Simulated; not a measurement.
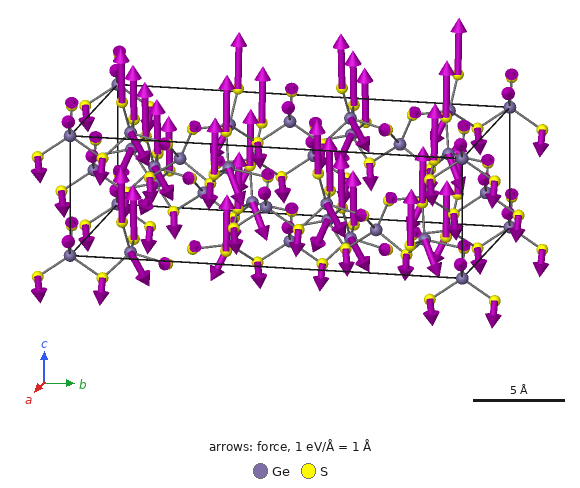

Starting geometry of a crystal of GeS2 (set up in Fdd2) (coarse preliminary run) with the computed forces as purple arrows. Style: ball-and-stick. Shown: the conventional cell (4 times the calculation's cell), slightly off an axis. Lengths and directions refer to the drawn axes.

The calculation used DFT PBE, scalar-relativistic, plane waves, PAW.

Input
```yaml
crystal:
  lattice:
    - [0.0, 11.17, 3.43]
    - [5.83, 0.0, 3.43]
    - [5.83, 11.17, 0.0]
  atoms:
    - { symbol: Ge, position: [0.0, 0.0, 0.0] }
    - { symbol: Ge, position: [0.25, 0.25, 0.25] }
    - { symbol: Ge, position: [0.014, 0.986, 0.264] }
    - { symbol: Ge, position: [0.986, 0.014, 0.736] }
    - { symbol: Ge, position: [0.514, 0.986, 0.264] }
    - { symbol: Ge, position: [0.986, 0.514, 0.236] }
    - { symbol: S, position: [0.241, 0.125, 0.919] }
    - { symbol: S, position: [0.125, 0.241, 0.715] }
    - { symbol: S, position: [0.535, 0.331, 0.125] }
    - { symbol: S, position: [0.331, 0.535, 0.009] }
    - { symbol: S, position: [0.651, 0.983, 0.321] }
    - { symbol: S, position: [0.983, 0.651, 0.045] }
    - { symbol: S, position: [0.205, 0.929, 0.267] }
    - { symbol: S, position: [0.929, 0.205, 0.599] }
    - { symbol: S, position: [0.785, 0.659, 0.465] }
    - { symbol: S, position: [0.659, 0.785, 0.091] }
    - { symbol: S, position: [0.159, 0.785, 0.591] }
    - { symbol: S, position: [0.785, 0.159, 0.465] }
basis:
  ecutwfc: 420
kpoints:
  mp_grid: { grid: [4, 4, 4] }
hamiltonian:
  xc: pbe
scf:
  occupations: { method: gaussian, width: 0.1 }
output:
  forces: true
  stress: true
  eigenvalues: true
relax:
  adjacent_minimum: "off"
  f_tol: 0.05
  max_steps: 80
  cell: { stress_tol: 0.5 }
```

Run as
```bash
dft run input.yaml --threads 4 --pin off --max-ram 10240MiB --backend cpu --events-out ev --progress --plain --runs-dir out
```

Is this structure relaxed? If not, where do the atoms go?

It isn't relaxed: the largest force vector, on S atoms, is 3.21 eV/Å. The final displacements have little in common with the starting forces (cosine between the two patterns −0.02). Over 4 accepted moves (5 points after the start) the energy falls by 2.285 eV per cell of the calculation. The largest force component goes from 3.2 to 0.02 eV/Å. The pressure goes from 7.92 to 0.08 GPa. At 1 point the geometry stayed and the basis and grid were re-selected for the new cell (energy shift of 27.0 meV per cell of the calculation at most each time). The largest moves relative to the cell, 0.33 Å, are those of S7, S8, S9 and S10. S10 goes along [3 −1 1]. By element the largest moves are S 0.33 Å, Ge 0.10 Å. Cell: a 11.660 → 11.593 Å (−0.6 %), b 22.340 → 22.944 Å (+2.7 %), c 6.860 → 7.706 Å (+12.3 %). Volume +14.7 %. Among the contacts that change: Ge3–S15 2.067 → 2.254 Å, Ge3–S7 2.181 → 2.253 Å, Ge1–S11 2.194 → 2.254 Å, Ge1–S7 2.199 → 2.254 Å. Among the angles between lasting bonds that change: S7–Ge3–S15 104.1° → 113.3°, S7–Ge1–S8 110.4° → 102.4°, S7–Ge3–S18 120.5° → 112.8°. The space group stays Fdd2 (No. 43). Cost: 2.4 min on 4 threads of Intel(R) Xeon(R) Processor @ 2.70GHz, with other jobs on the host, peak memory 1.7 GiB.
